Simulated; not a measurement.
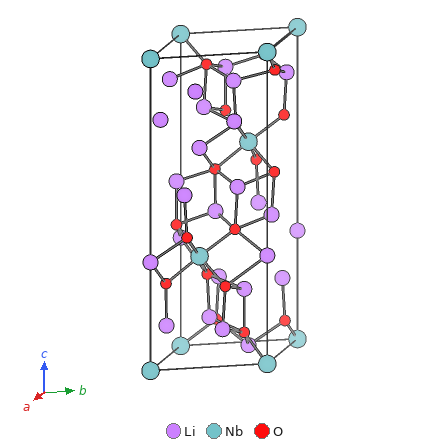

System: Li₇NbO₆, space group R3 (No. 146). The picture shows the conventional cell.

Structure:
```cif
data_structure
_symmetry_space_group_name_H-M 'P 1'
_symmetry_Int_Tables_number 1
_cell_length_a 5.7997
_cell_length_b 5.7997
_cell_length_c 5.7997
_cell_angle_alpha 56.846
_cell_angle_beta 56.846
_cell_angle_gamma 56.846
_cell_volume 127.91
loop_
_atom_site_label
_atom_site_type_symbol
_atom_site_fract_x
_atom_site_fract_y
_atom_site_fract_z
_atom_site_occupancy
Li1 Li 0.49621 0.72574 0.12158 1
Li2 Li 0.23262 0.93115 0.49015 1
Li3 Li 0.93115 0.49015 0.23262 1
Li4 Li 0.65319 0.65319 0.65319 1
Li5 Li 0.12158 0.49621 0.72574 1
Li6 Li 0.72574 0.12158 0.49621 1
Li7 Li 0.49015 0.23262 0.93115 1
Nb1 Nb 0.00079 0.00079 0.00079 1
O1 O 0.64038 0.88349 0.23188 1
O2 O 0.07096 0.79665 0.37613 1
O3 O 0.79665 0.37613 0.07096 1
O4 O 0.23188 0.64038 0.88349 1
O5 O 0.88349 0.23188 0.64038 1
O6 O 0.37613 0.07096 0.79665 1
```

One of the inputs:
```
crystal:
  lattice:
    - [2.8051687724, 1.6195649459, 4.9247496334]
    - [-2.8051687724, 1.6195649459, 4.9247496334]
    - [0.0, -3.2391298917, 4.9247496334]
  atoms:
    - { symbol: Li, position: [0.49343, 0.725532, 0.123747] }
    - { symbol: Li, position: [0.235601, 0.931483, 0.489276] }
    - { symbol: Li, position: [0.931483, 0.489276, 0.235601] }
    - { symbol: Li, position: [0.654626, 0.654626, 0.654626] }
    - { symbol: Li, position: [0.123747, 0.49343, 0.725532] }
    - { symbol: Li, position: [0.725532, 0.123747, 0.49343] }
    - { symbol: Li, position: [0.489276, 0.235601, 0.931483] }
    - { symbol: Nb, position: [0.000212, 0.000212, 0.000212] }
    - { symbol: O, position: [0.639337, 0.884243, 0.230797] }
    - { symbol: O, position: [0.071598, 0.795317, 0.375719] }
    - { symbol: O, position: [0.795317, 0.375719, 0.071598] }
    - { symbol: O, position: [0.230797, 0.639337, 0.884243] }
    - { symbol: O, position: [0.884243, 0.230797, 0.639337] }
    - { symbol: O, position: [0.375719, 0.071598, 0.795317] }
basis:
  ecutwfc: 420
kpoints:
  mp_grid: { grid: [6, 6, 6] }
hamiltonian:
  xc: pbesol
scf:
  occupations: { method: gaussian, width: 0.02 }
output:
  forces: true
  stress: true
  eigenvalues: true
relax:
  adjacent_minimum: "off"
  f_tol: 0.005
  max_steps: 80
  cell: { stress_tol: 0.05 }
```

Command:
```bash
dft run input.yaml --threads 4 --pin off --max-ram 10240MiB --backend cpu --events-out ev --progress --plain --runs-dir out
```

Computed with an electronic-structure code: third-order Birch-Murnaghan fit to density functional energies at scaled volumes of the given relaxed cell, shape and atoms relaxed at each volume (as far as symmetry leaves them free); energies count from the fitted minimum; plane waves with PAW datasets, Γ-centred k mesh. Level: PBEsol, no spin polarisation.

wave cutoff 420 eV; k mesh 6×6×6; occupations Gaussian; smearing width 0.02 eV.

Predict the energy above the minimum and pressure against volume. The volume takes the values 8.040, 8.314, 8.588, 8.862, 9.136, 9.410, 9.684, 10.050 Å³/atom.

A third-order Birch–Murnaghan fit gives V0 = 9.14 Å³/atom, B0 = 97 GPa and B′ = 4.5. The energy above the minimum is 50.2 meV/atom at volume 8.040 Å³/atom and 23.3 meV/atom at 10.050 Å³/atom; the lowest computed point is at volume 9.136 Å³/atom (0.0 meV/atom). The pressure falls from 16.42 GPa at volume 8.040 Å³/atom to −7.42 GPa at 10.050 Å³/atom, and changes sign near 9.14 Å³/atom.

```json
{"volume (Å³/atom)": "8.040", "energy above the minimum (meV/atom)": "50.2", "pressure (GPa)": "16.42"}
{"volume (Å³/atom)": "8.314", "energy above the minimum (meV/atom)": "26.6", "pressure (GPa)": "11.28"}
{"volume (Å³/atom)": "8.588", "energy above the minimum (meV/atom)": "11.1", "pressure (GPa)": "6.90"}
{"volume (Å³/atom)": "8.862", "energy above the minimum (meV/atom)": "2.6", "pressure (GPa)": "3.16"}
{"volume (Å³/atom)": "9.136", "energy above the minimum (meV/atom)": "0.0", "pressure (GPa)": "-0.01"}
{"volume (Å³/atom)": "9.410", "energy above the minimum (meV/atom)": "2.4", "pressure (GPa)": "-2.71"}
{"volume (Å³/atom)": "9.684", "energy above the minimum (meV/atom)": "9.0", "pressure (GPa)": "-4.98"}
{"volume (Å³/atom)": "10.050", "energy above the minimum (meV/atom)": "23.3", "pressure (GPa)": "-7.42"}
```

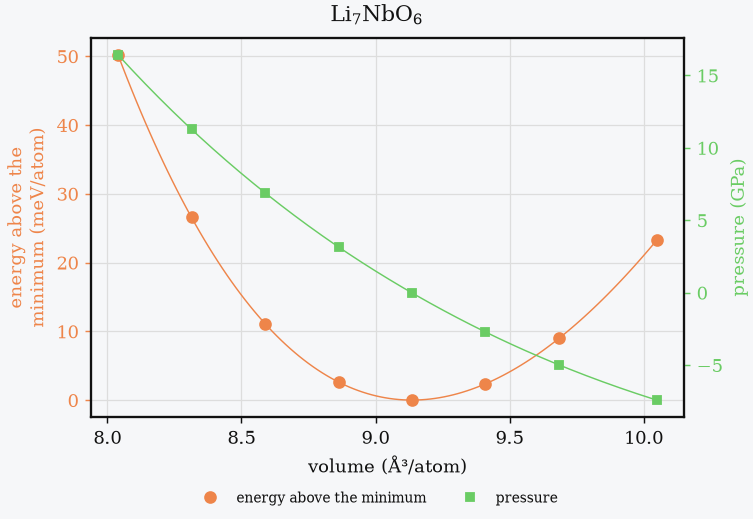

Wall times with 14 atoms in the input, where recorded: PBEsol fixed-volume relaxation (7 runs), 49 to 91 s each; PBEsol cell relaxation, 2 min. They ran on 4 threads of AMD EPYC 7R43 (Zen 3). Each time covers all that its run computed. The hosts were shared, so the times are rough. The program was a development build.
